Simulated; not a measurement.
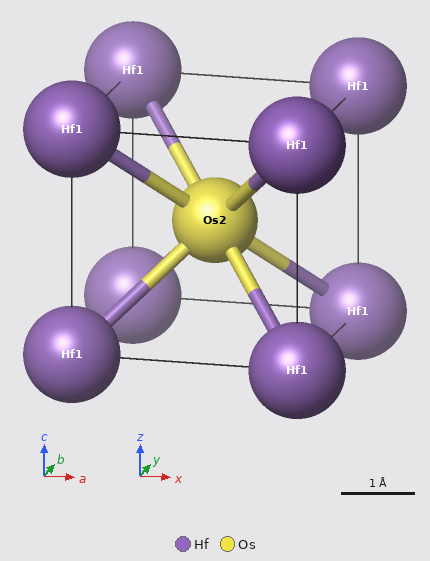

A scan of crystalline HfOs (Pm-3m): the ratio of the cell's length along [111] to its lengths across, counted as 1 for the reference, is changed at fixed volume (a trigonal path), with the atoms kept at their fractional coordinates. x, y and z are the Cartesian axes of the input. The picture shows the reference cell. A ball-and-stick model of the cell of the calculation, seen slightly off an axis.

These are results of DFT PBEsol, scalar-relativistic, plane waves, PAW, not measurements. Set-up: plane-wave cutoff 420 eV; k-point mesh 16 × 16 × 16; occupations gaussian; smearing width 0.15 eV; no spin polarisation. Energies (free energies at the smearing named) are counted from the cell as listed in its source, which wasn't relaxed.

Input file:
```yaml
crystal:
  lattice:
    - [3.239, 0.0, 0.0]
    - [0.0, 3.239, 0.0]
    - [0.0, 0.0, 3.239]
  atoms:
    - { symbol: Hf, position: [0.0, 0.0, 0.0] }
    - { symbol: Os, position: [0.5, 0.5, 0.5] }
basis:
  ecutwfc: 420
kpoints:
  mp_grid: { grid: [16, 16, 16] }
hamiltonian:
  xc: pbesol
scf:
  occupations: { method: gaussian, width: 0.15 }
output:
  forces: true
  stress: true
  eigenvalues: true
```

Run as
```bash
dft run input.yaml --threads 1 --pin off --max-ram 2560MiB --backend cpu --events-out ev --progress --plain --runs-dir out
```

Predict the energy profile (the relative ratio: 0.50, 0.60, 0.71, 0.85, 0.93, 1.00, 1.08, 1.20, 1.41, 1.70, 2.00).

Answer.
```
axial ratio over its reference value  energy change (meV/atom)
                                0.50                     10311
                                0.60                      4135
                                0.71                      1484
                                0.85                       259
                                0.93                        45
                                1.00                         0
                                1.08                        41
                                1.20                       208
                                1.41                       617
                                1.70                      1061
                                2.00                      1186
```

The lowest computed point lies at the relative ratio 1.00 (0 meV/atom). The unrelaxed reference is under a pressure of −3.2 GPa. The distortion takes the space group from Pm-3m to R-3m, except for Fm-3m at 2.00. At the relative ratio 2.00 the cell of the drawing goes a 3.239 → 3.636 Å, b 3.239 → 3.636 Å, c 3.239 → 3.636 Å, α 90.0° → 60.0°, β 90.0° → 60.0°, γ 90.0° → 60.0°.

As a plot:

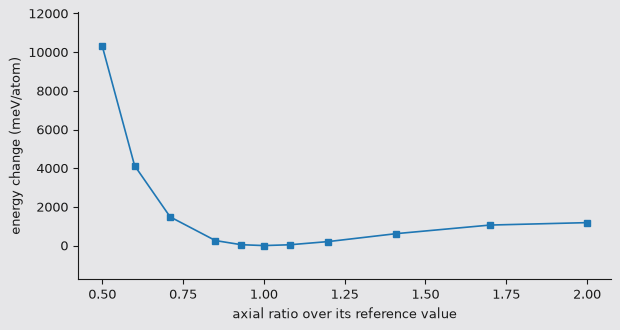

Run times: 11 of the runs behind this (PBEsol single point; inputs of 2 atoms) needed 7.5 to 18 s of wall time each (median 17 s), on one thread of Arm Neoverse V2. The hosts were shared, so the times are rough. The program was a development build.
